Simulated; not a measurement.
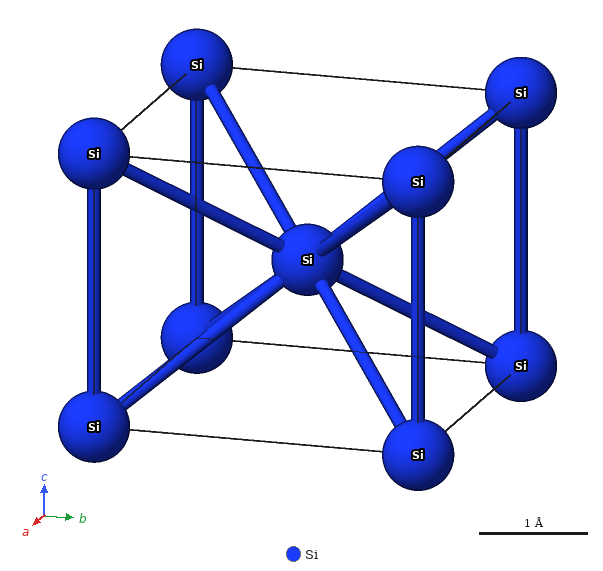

This ball-and-stick model is shown slightly off an axis. The wireframe shows the conventional unit cell.

Cell parameters: a = 3.173 Å, b = 3.173 Å, c = 2.649 Å, α = 90.00°, β = 90.00°, γ = 90.00°.

Q: Count the atoms in the cell.

A: 2 (silicon), counting shared atoms by their share.

Q: Give the crystal system and centring.

A: Body-centred tetragonal.

Q: What space-group symmetry does the structure have?

A: I4/mmm (No. 139), with Si on 2a.

Q: Describe the bonded network.

A: The bonds build a three-dimensional framework.

Its origin is a structure listed in the Materials Project. The cell was then strained or its atoms displaced on purpose. The program was used for an electronic-structure calculation on it.

At this level of theory the run's own cell isn't at rest (compressed, at 5 GPa), so its distances can differ from those at equilibrium, the more so the softer the solid.

Time and hardware: the LDA single point behind this took 5.3 s (wall time) on 2 threads of Arm Neoverse V2, with a peak memory of 0.46 GiB. The host was shared, and the program was a development build.
